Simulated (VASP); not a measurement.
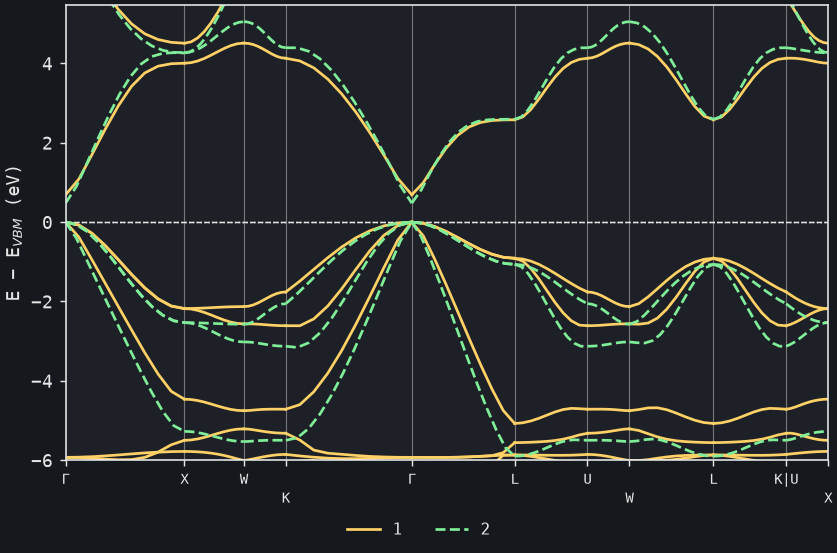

Band structures of zincblende HgS, space group F-43m (No. 216), 2 atoms in the primitive cell (cubic a = 5.852 Å), by two methods on the same cell. Each is counted from its own valence-band top.

Which curve is which? The methods: HSE06, TB-mBJ.

Answer. 1 is TB-mBJ; 2 is HSE06. TB-mBJ gives a gap of 0.69 eV along the path and HSE06 gives a gap of 0.48 eV along the path.

Settings. TB-mBJ: VASP PAW PBE potentials, release 64 (Hg, S), no spin polarisation, no spin-orbit coupling, 8×8×8 k mesh, 520 eV cutoff, Fermi-Dirac smearing of 0.05 eV (VASP 6.6.1). HSE06: VASP PAW PBE potentials, release 64 (Hg, S), no spin polarisation, no spin-orbit coupling, 4×4×4 k mesh, 520 eV cutoff, Fermi-Dirac smearing of 0.05 eV (VASP).

The PAW data sets were made with another functional. Spin-orbit coupling is left out, which matters for Hg. The usual form of HgS is cinnabar. HSE06: the k mesh is coarse, so the values aren't converged, least of all with exact exchange. TB-mBJ: this is a model potential built to give gaps, with no total energy.

Wall-clock times with 2 atoms in the input: TB-mBJ band structure, 4 min on one MPI rank of Intel Xeon Platinum 8175M (Skylake/Cascade Lake); HSE06 band structure, 21 min on one MPI rank of AMD EPYC 9R45 (Zen 5). Launch command: `mpirun -np 1 vasp_std > vasp.out`. The times give a sense of scale, and aren't a controlled comparison. The hosts were shared with other jobs.
